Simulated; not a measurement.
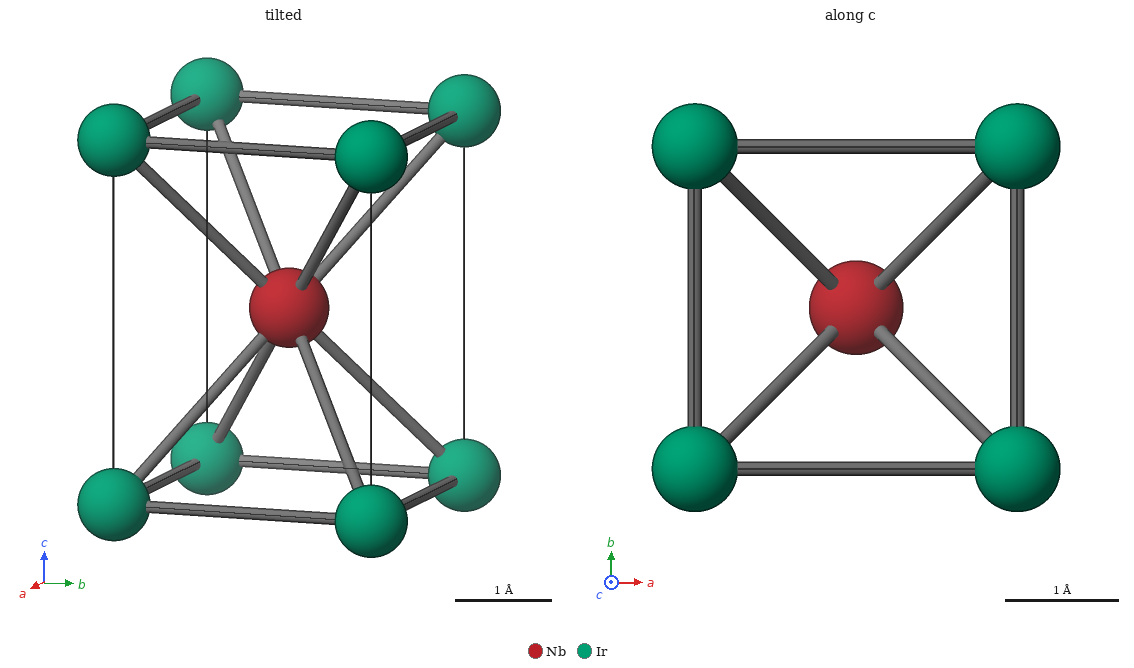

The image is a ball-and-stick drawing of a crystal, viewed slightly off an axis and along the c axis. The conventional unit cell is drawn as a box.

NbIr, CuAu (L1₀) type, space group P4/mmm (No. 123), a = 2.874 Å, b = 2.874 Å, c = 3.890 Å, α = 90.00°, β = 90.00°, γ = 90.00°. It goes back to a structure as deposited in the Crystallography Open Database. Earlier steps of the study may have refined or changed the cell and positions. It went into a calculation with the program.

This one geometry was computed with an electronic-structure code (DFT, plane waves, PAW) at four levels of theory: r2SCAN, PBE, PBE with spin-orbit coupling and PBEsol.

> Which level gives the highest pressure at this volume, and what does that say about its equilibrium volume?

Highest: PBE (0.0 GPa) and PBE with spin-orbit coupling (0.0 GPa), which points to the largest equilibrium volume. Lowest, with the smallest volume: PBEsol (-8.3 GPa). Levels within 0.5 GPa of each other can't be told apart.

> How does the band gap change with the level of theory?

All levels give a metal.

> Collect the results in a table.

| level | cutoff (eV) | k-mesh of the run's cell | gap (eV) | pressure (GPa) |
| --- | --- | --- | --- | --- |
| r2SCAN | 500 | 14×14×12 | metal | -3.7 |
| PBE | 420 | 14×14×12 | metal | 0.0 |
| PBE with spin-orbit coupling | 420 | 14×14×12 | metal | 0.0 |
| PBEsol | 420 | 14×14×12 | metal | -8.3 |

Gaps are taken on the k-mesh, the band path or extra points of each run.

Wall-clock times with 2 atoms in the input: PBE single point, 33 s; PBEsol single point, 34 s; r2SCAN single point, 69 s; PBE single point with spin-orbit coupling, 85 s. They ran on one thread of Arm Neoverse V1. Launch command: `dft run input.yaml --threads 1 --pin off --max-ram 2560MiB --backend cpu --events-out ev --progress --plain --runs-dir out`. The times give a sense of scale, and aren't a controlled comparison. The hosts were shared, so the times are rough. The program was a development build.
